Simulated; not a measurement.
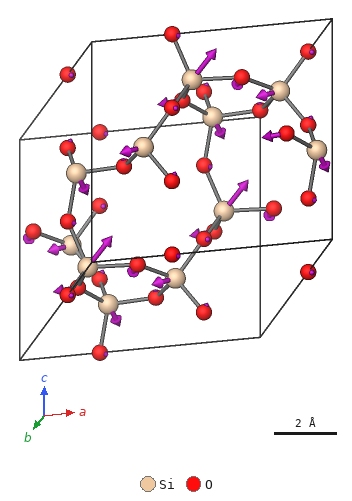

One vibrational mode of a crystal of SiO2 at the zone centre. The purple arrows give the relative displacements of the atoms. The picture is a ball-and-stick view of the conventional cell (3 times the calculation's cell), seen from a free direction. Lengths and directions refer to the drawn axes.

These are results of DFT PBE, scalar-relativistic, plane waves, PAW, not measurements. (plane-wave cutoff 420 eV; k-point mesh 6 × 6 × 6; occupations gaussian; smearing width 0.05 eV; no spin polarisation)

Frequencies are those without the non-analytic (LO–TO) term.

> What mode is this, and where does it lie in the spectrum?

This is the E mode (doubly degenerate; one member of the set is drawn) at 783 cm⁻¹, optical level 11 of 16, counted from below, infrared- and Raman-active by symmetry. The kinetic energy is shared as Si 82 %, O 18 %.

A run of the PBE phonon calculation behind this needed 6.3 min of wall time on 2 threads of Arm Neoverse N1, with a peak memory of 0.68 GiB. The host was shared, and the program was a development build.
